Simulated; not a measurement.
Mg₃ZnO₄

```
Mg Zn O
1.0
    -1.51219    2.61920    0.00000
     1.51219    2.61920    0.00000
     0.00000    1.74613   -9.85481
Mg Zn O
3 1 4
Cartesian
  0.0179 5.2563 -7.3805
  0.0344 3.5266 -4.9274
  0.0179 1.7641 -2.4743
  1.4698 2.5768 0.0000
  0.0280 5.2664 -3.7019
  0.0054 3.4977 -1.2776
  0.0054 3.4976 -8.5772
  0.0279 1.7741 -6.1529
```

Space group P1; a cell that goes back to a database of computed crystals (as listed there, or changed since), not necessarily the ambient phase.

All numbers below come from an electronic-structure code, DFT PBE, scalar-relativistic, plane waves, PAW.

Core electrons are frozen (PAW), and the valence fields are smoothed inside the atomic spheres.

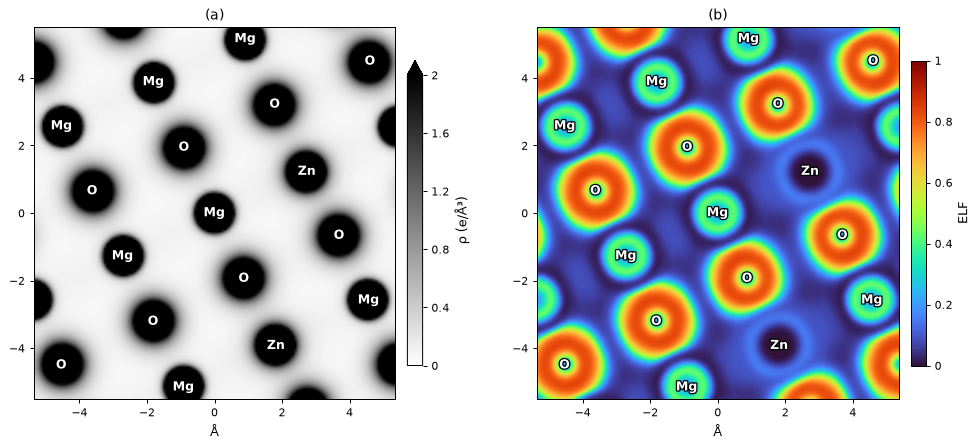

Figure 1. (a) valence charge density (pseudo); (b) ELF on the (11̄0) plane of the conventional cell.

Describe what can be read from this map.

The plane passes through Mg, Zn and O nuclei. Mg–O (2.13 Å): ρ at the midpoint is about 0.32 e/Å³; the ELF peaks at about 0.85 in the valence shell of O, 0.6 Å from its nucleus, and is about 0.30 at the midpoint (a closed-shell, largely ionic contact). Zn–O (2.13 Å): ρ is about 0.43 e/Å³ halfway; the ELF peaks at about 0.80 in the valence shell of O, 0.6 Å from its nucleus, and is about 0.20 at the midpoint; no shared electron pair shows on this line. Zn–O (2.20 Å): ρ at the midpoint is about 0.36 e/Å³; the ELF peaks at about 0.80 in the valence shell of O, 0.6 Å from its nucleus, and drops to about 0.10 between the two atoms: no localised pair shows between them. Between the atoms the lowest density in this plane is 0.06 e/Å³.

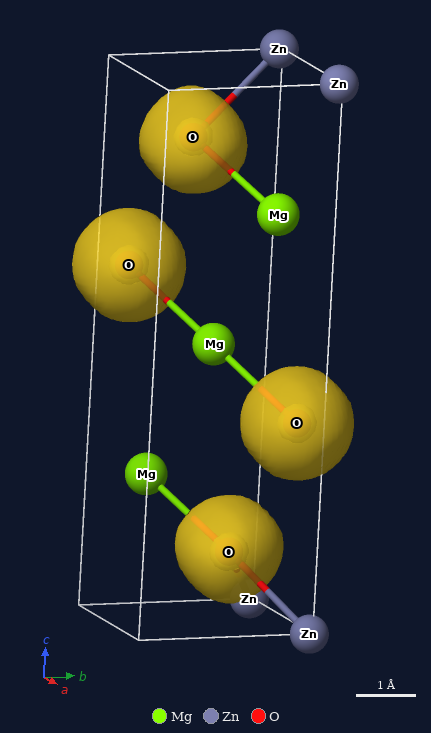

Figure 2. Isosurface of the ELF at 0.65 (yellow), seen slightly off an axis. Only the valence region is drawn (cores and ρ < 0.01 e/Å³ removed). Sticks mark near contacts.

Describe the localisation domains.

At this value the surface marks out four regions wrapped around O (the valence shell of each), counted in one cell of 8 atoms. Regions shared between cells count once. Along the contacts the grid gives the following. Mg–O (2.10 Å): the ELF peaks at about 0.85 in the valence shell of O, 0.6 Å from its nucleus, and is about 0.30 at the midpoint: an ionic contact with no shared pair. Zn–O (2.11 Å): the ELF peaks at about 0.80 in the valence shell of O, 0.6 Å from its nucleus, and is about 0.20 at the midpoint; no localised pair shows between them.

Metal or insulator at this level of theory?

It is gapped, with a Kohn–Sham gap of 3.1 eV at the computed k-points, an upper bound to the gap of this method.

Time and hardware: the PBE single point behind this (8 atoms in its input) took 92 s (wall time) on 2 threads of Intel Xeon 6975P-C (Granite Rapids), with a peak memory of 1.9 GiB. Command: `dft run input.yaml --threads 2 --pin off --max-ram 5120MiB --backend cpu --events-out ev --progress --plain --runs-dir out`. The host was shared, and the program was a development build.
